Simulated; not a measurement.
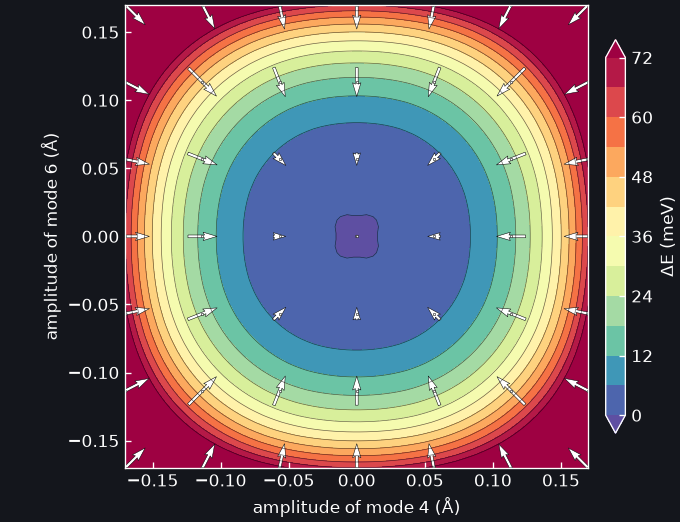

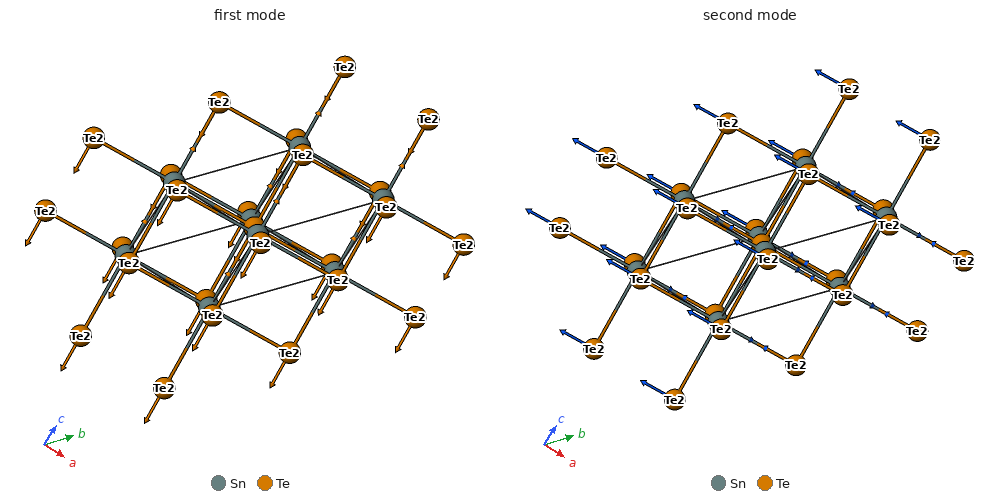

Energy landscape of SnTe (Fm-3m, No. 225; 2 atoms in the cell). 
- The energy is mapped over two normal modes frozen in (zone-centre modes of the 2-atom cell of this scan).
- The first coordinate is: amplitude of mode 4 (22 cm⁻¹), largest displacement; the second: amplitude of mode 6 (22 cm⁻¹), largest displacement.
- Nothing is relaxed (the cell and all other modes fixed).
- Grid: 7 × 7 points; 10 points were computed and 39 follow by symmetry.
- Points are written as (first, second).
- All energies are given in meV per cell relative to the lowest grid point.
- Level of theory: DFT LDA, scalar-relativistic, plane waves, PAW. Settings: cutoff 420 eV, k-mesh 10×10×10, gaussian smearing 0.03 eV, no spin polarisation.

The picture shows filled contours, dots at the grid points, arrows along the force (downhill), their lengths compressed, one colour for all values above the top of the scale. Between grid points the surface is interpolated. The second picture is the structure at the lowest point

### What does the map say about the system?

The lowest grid point is at (0.000 Å, 0.000 Å). It is the only kind of minimum in the scanned range. The highest grid point, (−0.170 Å, −0.170 Å), lies 166 meV above the lowest.

Grid values (meV):

```csv
"second ↓, first →",−0.170,−0.113,−0.057,0.000,0.057,0.113,0.170
0.170,166,102,74,66,74,102,166
0.113,102,44,22,16,22,44,102
0.057,74,22,5,2,5,22,74
0.000,66,16,2,0,2,16,66
−0.057,74,22,5,2,5,22,74
−0.113,102,44,22,16,22,44,102
−0.170,166,102,74,66,74,102,166
```

Each point was launched as `dft run input.yaml --threads 1 --pin off --max-ram 2048MiB --backend cpu --events-out ev --progress --plain --runs-dir out`. The whole map (10 points run) took 5.5 min on 1 thread of Arm Neoverse N1, with other jobs on the host.
